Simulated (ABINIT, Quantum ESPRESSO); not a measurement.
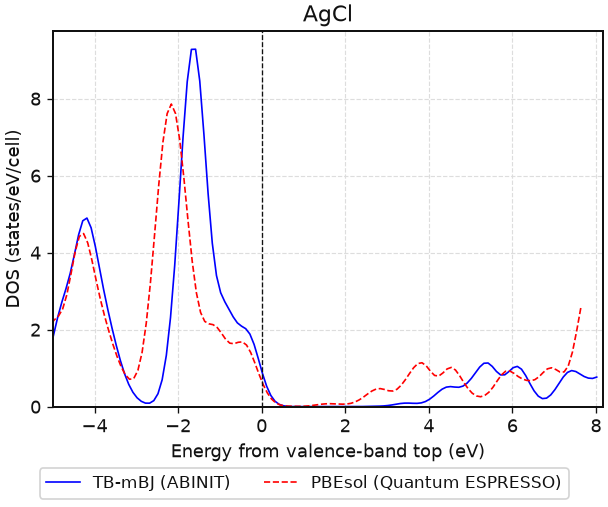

Total densities of states of rocksalt AgCl, space group Fm-3m (No. 225), 2 atoms in the primitive cell (cubic a = 5.470 Å), by two methods on the same cell. The DOS curves are built from the levels of the k mesh with Gaussians 0.55 eV wide, which also blur the band edges; ripples of that width can come from the mesh. Each is counted from its own valence-band top.

Question: What changes from one method to the other?

Answer: TB-mBJ (ABINIT) gives a gap of 2.78 eV and PBEsol (Quantum ESPRESSO) gives a gap of 0.72 eV. In the window shown, the tallest filled peak lies at −1.6 eV in TB-mBJ (ABINIT) and −2.2 eV in PBEsol (Quantum ESPRESSO).

Settings. TB-mBJ (ABINIT): JTH PAW LDA v2.0, no spin polarisation, no spin-orbit coupling, 8×8×8 k mesh, 816 eV cutoff, Fermi-Dirac smearing of 0.05 eV (ABINIT 10.8.3 (patched build)). PBEsol (Quantum ESPRESSO): GBRV 1.5 PBEsol, no spin polarisation, no spin-orbit coupling, 8×8×8 k mesh, 762 eV cutoff, Fermi-Dirac smearing of 0.05 eV (Quantum ESPRESSO 7.5).

Gaps are the smallest over all k points computed. The two runs differ in program as well. LDA, GGA and most meta-GGA functionals understate gaps. TB-mBJ (ABINIT): the constant c of TB-mBJ comes from the pseudo density here, which moves gaps by up to 0.3 eV between sets of potentials. TB-mBJ (ABINIT): the PAW data sets were made with another functional.

Wall times with 2 atoms in the input: PBEsol band structure in Quantum ESPRESSO, 28 s on 2 MPI ranks of Intel Xeon Platinum 8488C (Sapphire Rapids). The times give a sense of scale. The hosts were shared, so the times are rough.
